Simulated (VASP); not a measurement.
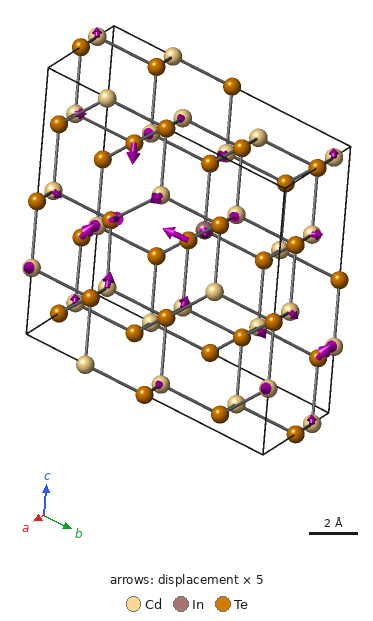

A relaxation of a defect cell of composition Cd$_{14}$InTe$_{16}$. The starting structure is drawn; purple arrows show the displacements, 5 times their true length.

Style: ball-and-stick. Shown: the cell of the calculation (origin shifted), slightly off an axis.

The run lets the atoms move in a fixed cell.

Computed with VASP 6.6.1, Kohn-Sham DFT of a periodic cell, PBE, VASP PAW PBE potentials, recommended.

Input
```
SYSTEM = Cd14InTe16
  PREC = Normal
  ENCUT = 450
  EDIFF = 1E-6
  ISMEAR = 0
  SIGMA = 0.01
  LREAL = Auto
  LASPH = .TRUE.
  NELM = 150
  ALGO = Normal
  ISIF = 2
  LWAVE = .FALSE.
  LCHARG = .FALSE.
  ISPIN = 2
  MAGMOM = 0 0 0 0 0 0 0 0 0 0 0 0 0 0 0 0.25 0 0 0 0.25 0 0.25 0 0 0 0 0 0 0 0 0.25
  LORBIT = 11
  GGA = PE
  IBRION = 2
  NSW = 70
  EDIFFG = -0.025
  AMIX = 0.2
  BMIX = 1E-4
  AMIX_MAG = 0.8
  BMIX_MAG = 1E-4
  ICORELEVEL = 1
  ISYM = 0
  LUSENCCL = .FALSE.
```

Launched with:
```bash
cat potpaw_PBE.64/Cd/POTCAR potpaw_PBE.64/In_d/POTCAR potpaw_PBE.64/Te/POTCAR > POTCAR
mpirun -np 1 vasp_std > vasp.out
```

### Which element moves most?

Tellurium: up to 0.24 Å, against 0.14 Å for cadmium.

### What did the optimiser do to the structure, and how much energy did it gain?

The energy falls by 0.303 eV per cell of the calculation in 38 geometry steps. Largest force component: 0.41 eV/Å at the start, 0.022 eV/Å at the end. The largest move is that of a Te atom, 0.24 Å roughly along −b. Largest moves by element: Te 0.24 Å, Cd 0.14 Å, In 0.12 Å. The cell stays as it was. Near-neighbour distances that change, for instance: Cd–Te 2.868 → 2.948 Å, Cd–Te 2.906 → 2.833 Å, In–Te 2.880 → 2.823 Å, Cd–Te 2.868 → 2.921 Å. Bond angles that change, for instance: Te–In–Te 109.5° → 117.3°, Te–Cd–Te 109.5° → 117.2°, Te–Cd–Te 109.7° → 117.0°.

Timing: the PBE relaxation behind this (31 atoms in its input) took 2 h of wall time on one NVIDIA H100 GPU, with one MPI rank of AMD EPYC 7R13 (Zen 3). The host and GPU were shared with other jobs, which can slow a run.
